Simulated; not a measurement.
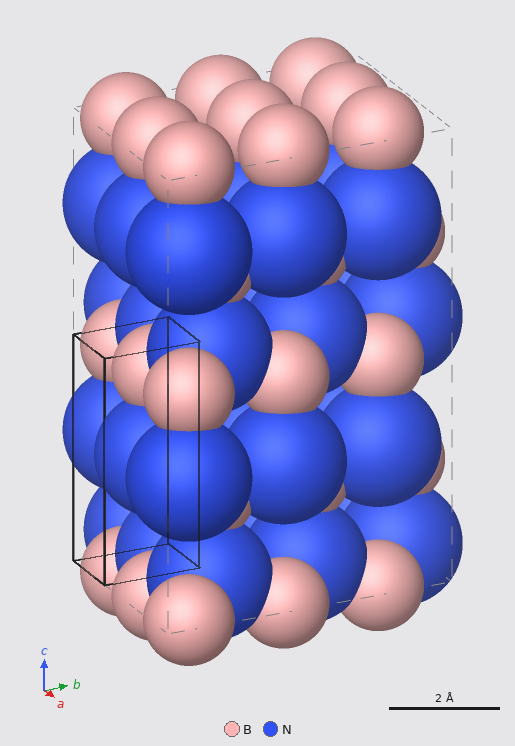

The image is a space-filling drawing of a crystal, viewed slightly off an axis. Solid lines give the conventional unit cell, repeated here 3×3×2 times.

BN, space group P6_3mc (No. 186), a = 2.40 Å, b = 2.40 Å, c = 4.22 Å, α = 90.00°, β = 90.00°, γ = 120.00°.

Results below were computed with an electronic-structure code, DFT PBE, scalar-relativistic, plane waves, PAW; the settings were a cutoff energy of 420 eV, a 12×12×6 k-point grid, Gaussian smearing of 0.05 eV, no spin polarisation.

### Does it come out as a metal, or with a gap?

An insulator at this level, with a gap of 4.73 eV on the k-mesh (the true edges may lie between mesh points, so the gap can be somewhat smaller).

### What is the computed pressure?

The computed pressure is 59.7 GPa (compressed: it would expand). The stress isn't hydrostatic: its largest component is 85.1 GPa in size.

The model was built from a structure listed in the Materials Project. The cell was then strained or its atoms displaced on purpose. It was run through an electronic-structure code as a DFT input.

At this level of theory the run's own cell isn't at rest (compressed, at 60 GPa), so its distances can differ from those at equilibrium, the more so the softer the solid.

Time and hardware: the PBE single point behind this (4 atoms in its input) took 3.6 s of wall time on one thread of Arm Neoverse V1, with a peak memory of 0.27 GiB. The command was `dft run input.yaml --threads 1 --pin off --max-ram 2560MiB --backend cpu --events-out ev --progress --plain --runs-dir out`. The host was shared with other jobs. The program was a development build.
